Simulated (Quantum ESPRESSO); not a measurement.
**Single-point calculation of MoSi₂ (part 2 of 2)**

MoSi₂ (9 atoms in the cell); Kohn-Sham DFT of a periodic cell, LDA, GBRV 1.5 LDA, no spin polarisation (Quantum ESPRESSO 7.5); cutoff 612.26 eV, 7×7×4 k-mesh, fermi-dirac of 0.05 eV. The structure derives from a Materials Project entry. The volume is scaled by 1.06.

Geometry of the input (Å; fractional positions):
```
4.6754  0.0000  0.0000
-2.3377  4.0490  0.0000
0.0000  0.0000  6.7088
Mo 0.5000  0.5000  0.8333
Mo 0.0000  0.5000  0.1667
Mo 0.5000  0.0000  0.5000
Si 0.1639  0.3277  0.5000
Si 0.6723  0.8361  0.1667
Si 0.8361  0.1639  0.8333
Si 0.8361  0.6723  0.5000
Si 0.3277  0.1639  0.1667
Si 0.1639  0.8361  0.8333
```

The program's output, continued:
```
   -45.6598 -45.6588 -45.6376 -19.9538 -19.9297 -19.9018 -19.8987 -19.8511
   -19.8482 -19.8095 -19.8070 -19.7507   2.8635   2.8637   6.7522   7.5743
     7.9434   9.0724   9.0863   9.6268  10.3700  10.6298  10.8707  11.3431
    12.0269  12.1178  12.1359  12.1395  12.8914  13.0116  13.0909  14.6445
    14.7644  16.4630  16.6163  16.6435  17.1528  17.2326  17.4137  17.8752
    18.1127  18.1212  18.4002  18.9476

          k = 0.0000 0.3299 0.0000 (  4380 PWs)   bands (ev):

   -45.6637 -45.6480 -45.6443 -19.9479 -19.9331 -19.9176 -19.9072 -19.8776
   -19.8393 -19.7968 -19.7886 -19.7530   2.5902   5.1553   5.3821   6.3012
     7.4298   8.4271   9.2690  10.3570  10.8069  10.8186  11.0245  11.1378
    11.9419  12.3201  12.6532  12.6655  12.8434  12.9934  13.3024  13.3474
    14.1822  16.0265  16.2496  16.2953  16.6368  16.6490  17.5088  17.6996
    18.2404  18.5964  18.6634  19.8657

          k = 0.0000 0.3299 0.1742 (  4370 PWs)   bands (ev):

   -45.6623 -45.6520 -45.6417 -19.9489 -19.9384 -19.9150 -19.9050 -19.8694
   -19.8305 -19.8267 -19.7675 -19.7596   2.7949   4.2718   5.9893   6.5189
     7.4888   8.1584   9.4975   9.9199  10.1616  11.0690  11.5090  11.6871
    11.8297  12.3331  12.4638  12.5985  12.7577  12.9604  13.0221  13.9962
    14.4542  15.7024  16.1415  16.4313  16.6254  16.8308  17.1860  17.8857
    18.3201  18.4877  18.9183  19.2564

          k = 0.0000 0.3299-0.3485 (  4366 PWs)   bands (ev):

   -45.6597 -45.6560 -45.6404 -19.9547 -19.9370 -19.9093 -19.9019 -19.8650
   -19.8541 -19.7967 -19.7911 -19.7512   3.3795   3.3890   6.3128   6.8079
     7.0750   8.4375   9.2471   9.7156  10.1998  10.9138  11.8318  11.9931
    12.1505  12.1953  12.3254  12.4511  12.7195  12.7732  12.8751  14.4259
    14.8383  15.7675  16.0895  16.2084  16.5783  17.0572  17.3707  17.6597
    17.9796  18.4286  18.6905  19.0987

          k = 0.0000 0.4949 0.0000 (  4360 PWs)   bands (ev):

   -45.6603 -45.6513 -45.6443 -19.9560 -19.9400 -19.9200 -19.9072 -19.8721
   -19.8381 -19.7996 -19.7900 -19.7462   3.4133   4.6341   5.9283   6.0275
     6.8370   7.8835   9.3744   9.8199  10.5884  10.6552  11.0108  11.2120
    11.8568  12.2856  12.4247  12.5655  13.1767  13.4281  13.9225  14.2486
    14.5619  15.5312  16.1082  16.2675  16.3835  16.7672  17.4229  18.0507
    18.1853  18.4672  18.9438  19.3193

          k = 0.0000 0.4949 0.1742 (  4360 PWs)   bands (ev):

   -45.6600 -45.6520 -45.6439 -19.9513 -19.9482 -19.9165 -19.9067 -19.8716
   -19.8336 -19.8209 -19.7638 -19.7567   3.5986   4.6922   5.1986   6.0690
     7.3563   7.6848   9.6034  10.0073  10.1262  10.4564  11.4433  11.6373
    11.8236  12.2320  12.3303  12.5692  13.0862  13.2559  13.6463  14.1818
    14.9057  15.7077  16.0724  16.2872  16.4810  17.1841  17.2411  17.6144
    18.0081  18.7325  18.9344  19.3582

          k = 0.0000 0.4949-0.3485 (  4358 PWs)   bands (ev):

   -45.6596 -45.6527 -45.6436 -19.9581 -19.9410 -19.9141 -19.9057 -19.8717
   -19.8548 -19.7895 -19.7826 -19.7518   4.0687   4.1936   5.2075   5.7830
     7.2236   8.2742   9.3839   9.8316  10.0970  10.7663  11.4702  11.7550
    12.2222  12.3419  12.4205  12.5610  12.6756  12.7270  13.5850  14.1746
    15.2856  15.8171  16.2910  16.3509  16.5169  17.0882  17.2677  17.5579
    18.1570  18.4962  18.6525  18.9484

          k = 0.1429 0.2474 0.0000 (  4383 PWs)   bands (ev):

   -45.6646 -45.6472 -45.6443 -19.9445 -19.9293 -19.9156 -19.9104 -19.8790
   -19.8406 -19.7951 -19.7879 -19.7556   2.4082   5.1290   5.2291   6.6650
     7.4810   8.7167   9.3025  10.0520  10.5746  10.7183  11.6836  11.8442
    11.9346  12.0293  12.2472  12.4843  12.7387  12.9911  13.0274  13.1899
    14.3185  15.9340  16.5680  16.5719  16.7473  16.8530  17.4266  17.5620
    18.0562  18.4928  19.0230  19.1600

          k = 0.1429 0.2474 0.1742 (  4370 PWs)   bands (ev):

   -45.6630 -45.6520 -45.6411 -19.9480 -19.9338 -19.9161 -19.9041 -19.8679
   -19.8325 -19.8260 -19.7698 -19.7598   2.6161   4.1240   6.1507   6.6898
     7.7075   8.2253   9.4134   9.7293  10.3999  11.1977  11.5922  11.5952
    11.8887  12.2391  12.4568  12.5786  12.6389  12.7868  12.9188  13.8511
    14.5762  15.7905  16.3796  16.4894  16.7124  17.0030  17.2340  17.9152
    17.9861  18.3188  18.7359  19.0155

          k = 0.1429 0.2474-0.3485 (  4382 PWs)   bands (ev):

   -45.6597 -45.6569 -45.6395 -19.9538 -19.9352 -19.9112 -19.8972 -19.8583
   -19.8572 -19.7990 -19.7953 -19.7510   3.2135   3.2171   6.6756   6.9323
     7.2913   8.1588   9.4526   9.6086  10.3542  10.9707  11.6181  11.9232
    12.0506  12.1307  12.3047  12.4016  12.6883  12.8767  12.8928  14.4430
    14.8800  15.9693  16.0267  16.3528  16.7536  17.1644  17.2551  17.5343
    17.8510  18.3621  18.6279  18.8410

          k = 0.1429 0.4124 0.0000 (  4369 PWs)   bands (ev):

   -45.6613 -45.6503 -45.6443 -19.9544 -19.9356 -19.9193 -19.9119 -19.8698
   -19.8413 -19.7977 -19.7899 -19.7476   3.1072   5.1188   5.5369   6.1275
     6.9521   8.1290   9.0941   9.8505  10.0838  10.4286  11.7277  11.8364
    12.0387  12.2345  12.5903  12.6052  12.8036  13.3245  13.7925  14.1001
    14.2503  15.7325  16.1680  16.2388  16.5044  16.7924  17.2581  17.8078
    18.1264  18.5798  18.7039  19.1596

          k = 0.1429 0.4124 0.1742 (  4374 PWs)   bands (ev):

   -45.6605 -45.6520 -45.6434 -19.9520 -19.9423 -19.9211 -19.9055 -19.8680
   -19.8358 -19.8210 -19.7645 -19.7573   3.3015   4.6566   5.5385   6.2042
     7.3759   7.6830   9.1324   9.5817  10.6010  10.9872  11.2383  11.6840
    12.1480  12.4180  12.4749  12.5140  12.8812  13.0492  13.6522  14.2573
    14.6005  15.7297  16.0877  16.2618  16.6188  16.9078  17.2227  17.8972
    18.1322  18.2907  18.6031  19.0655

          k = 0.1429 0.4124-0.3485 (  4348 PWs)   bands (ev):

   -45.6596 -45.6536 -45.6427 -19.9546 -19.9417 -19.9230 -19.8942 -19.8677
   -19.8590 -19.7901 -19.7852 -19.7516   3.8384   3.8772   5.7056   6.3217
     6.9663   7.8989   9.3262   9.6593  10.2888  11.2308  11.6395  11.7947
    11.9429  12.0791  12.3847  12.6126  12.8069  13.0443  13.5624  14.3346
    15.0244  15.7996  15.9836  16.3733  16.6163  16.8271  17.5464  17.7311
    17.8701  18.1667  18.3028  18.9649

          k = 0.1429 0.5774 0.0000 (  4362 PWs)   bands (ev):

   -45.6588 -45.6527 -45.6443 -19.9577 -19.9381 -19.9214 -19.9123 -19.8670
   -19.8424 -19.7980 -19.7903 -19.7444   3.8010   4.4398   5.6511   6.4319
     6.7299   7.8770   8.7213   9.6631   9.8681  10.5276  11.7789  11.8869
    11.9610  12.2581  12.4983  12.6141  13.1484  13.1627  14.0588  14.4283
    14.6890  15.7370  15.9894  16.3414  16.5033  16.9408  17.5295  17.8557
    18.2236  18.2308  18.7658  19.2033

          k = 0.1429 0.5774 0.1742 (  4357 PWs)   bands (ev):

   -45.6592 -45.6519 -45.6447 -19.9540 -19.9458 -19.9227 -19.9062 -19.8688
   -19.8364 -19.8190 -19.7635 -19.7551   3.9688   4.5989   5.2852   5.8761
     7.1549   7.7479   9.0012   9.3398  10.6234  10.8864  11.1953  11.7640
    12.1430  12.3044  12.4350  12.5289  12.8001  13.4055  13.8679  14.3152
    14.9053  15.7845  16.0343  16.6115  16.6978  17.0126  17.5739  17.6705
    17.9008  18.5722  18.6613  19.0556

          k = 0.1429 0.5774-0.3485 (  4354 PWs)   bands (ev):

   -45.6595 -45.6512 -45.6451 -19.9564 -19.9427 -19.9286 -19.8927 -19.8718
   -19.8587 -19.7868 -19.7817 -19.7520   4.3348   4.6667   4.8345   5.6790
     6.8886   7.9174   9.4202   9.8261   9.8828  11.4163  11.5311  11.7324
    11.7694  12.0995  12.2551  12.4453  12.9686  13.5766  13.6740  14.1334
    15.1678  15.8530  16.3551  16.5001  16.8878  17.0334  17.4066  17.6213
    18.0042  18.1815  18.4918  18.7352

          k = 0.2857 0.4949 0.0000 (  4362 PWs)   bands (ev):

   -45.6579 -45.6536 -45.6443 -19.9582 -19.9331 -19.9245 -19.9170 -19.8608
   -19.8490 -19.7952 -19.7913 -19.7436   3.8268   4.8863   5.1202   6.6089
     6.8120   8.0272   8.4305   9.1908   9.3037  10.8299  12.0097  12.1150
    12.3649  12.5596  12.6304  12.7425  12.7506  13.0128  14.2435  14.4352
    14.5535  16.0002  16.0617  16.3771  16.5119  17.1135  17.3683  17.4418
    17.8600  18.4464  18.8024  19.1380

          k = 0.2857 0.4949 0.1742 (  4367 PWs)   bands (ev):

   -45.6588 -45.6520 -45.6450 -19.9552 -19.9408 -19.9303 -19.9059 -19.8656
   -19.8390 -19.8181 -19.7635 -19.7543   3.9988   4.9371   5.1326   5.8547
     7.0736   7.6710   8.6147   9.2331  10.2034  11.2025  11.5573  11.9244
    12.0685  12.3731  12.4203  12.6350  13.0949  13.2486  14.1366  14.3655
    14.6732  15.8759  16.0321  16.6853  16.8597  17.0844  17.3694  17.6084
    17.9411  18.3014  18.7081  18.8521

          k = 0.2857 0.4949-0.3485 (  4384 PWs)   bands (ev):

   -45.6595 -45.6503 -45.6460 -19.9506 -19.9461 -19.9382 -19.8828 -19.8706
   -19.8650 -19.7847 -19.7825 -19.7521   4.4360   4.5354   5.1470   6.0399
     6.3006   7.4993   9.4884   9.6902  10.2248  10.6968  11.7457  11.7642
    12.1458  12.1524  12.3049  12.4265  13.3244  13.6780  13.8739  14.1796
    14.8738  15.8896  16.3197  16.5267  16.9312  17.0631  17.3568  17.5412
    17.6759  18.3591  18.3889  18.7182

     the Fermi energy is    15.4038 ev

!    total energy              =    -476.61106039 Ry
     estimated scf accuracy    <          1.5E-09 Ry
     smearing contrib. (-TS)   =      -0.00017896 Ry
     internal energy E=F+TS    =    -476.61088143 Ry

     The total energy is F=E-TS. E is the sum of the following terms:
     one-electron contribution =    -113.84140973 Ry
     hartree contribution      =      91.95594627 Ry
     xc contribution           =     -84.23849080 Ry
     ewald contribution        =    -370.48692717 Ry

     convergence has been achieved in  10 iterations

     Forces acting on atoms (cartesian axes, Ry/au):

     atom    1 type  1   force =     0.00000000   -0.00000000   -0.00000000
     atom    2 type  1   force =    -0.00000000   -0.00000000    0.00000000
     atom    3 type  1   force =    -0.00000000   -0.00000000    0.00000000
     atom    4 type  2   force =     0.00000000    0.00290688    0.00000000
     atom    5 type  2   force =    -0.00251743   -0.00145344   -0.00000000
     atom    6 type  2   force =    -0.00251743    0.00145344    0.00000000
     atom    7 type  2   force =    -0.00000000   -0.00290688    0.00000000
     atom    8 type  2   force =     0.00251743    0.00145344   -0.00000000
     atom    9 type  2   force =     0.00251743   -0.00145344    0.00000000

     Total force =     0.007120     Total SCF correction =     0.000010

     Computing stress (Cartesian axis) and pressure

          total   stress  (Ry/bohr**3)                   (kbar)     P=     -156.29
  -0.00102883  -0.00000000  -0.00000000         -151.35       -0.00       -0.00
  -0.00000000  -0.00102883   0.00000000           -0.00     -151.35        0.00
  -0.00000000   0.00000000  -0.00112969           -0.00        0.00     -166.18

=------------------------------------------------------------------------------=
   JOB DONE.
=------------------------------------------------------------------------------=
```

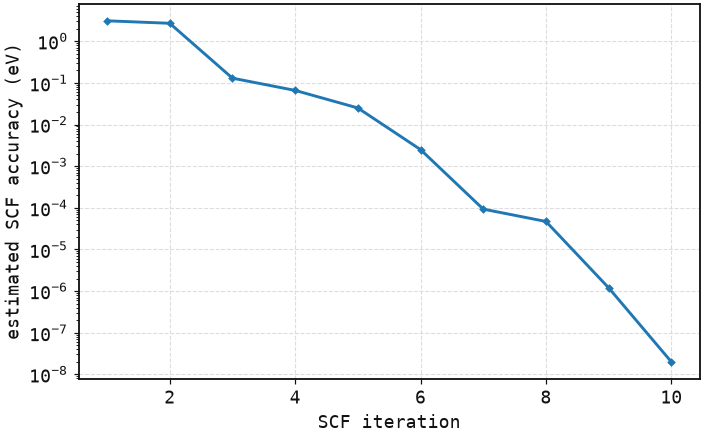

**Figure 1.** Convergence of the self-consistent field: estimated SCF accuracy against the iteration. The field takes 10 iterations in all.

Results in brief:

| quantity | value |
| --- | --- |
| outcome | converged |
| space group (tolerance 0.01 Å) | P6₂22 (180) |
| electrons treated | 66 |
| free energy | −6484.6238 eV |
| Fermi energy | 15.404 eV |
| gap on the k-point mesh | 0.25 eV |
| pressure | −15.63 GPa |
| largest force (length of the vector) | 0.075 eV/Å |
| wall time | 90 s (CPU time 3 min) |
| peak memory | 0.54 GiB |

Remarks:

The cell is under a tension of 15.6 GPa at this level, so it is not at its equilibrium volume.

Hardware used: 2 MPI ranks of AMD EPYC 7R43 (Zen 3). The host was shared with other jobs.
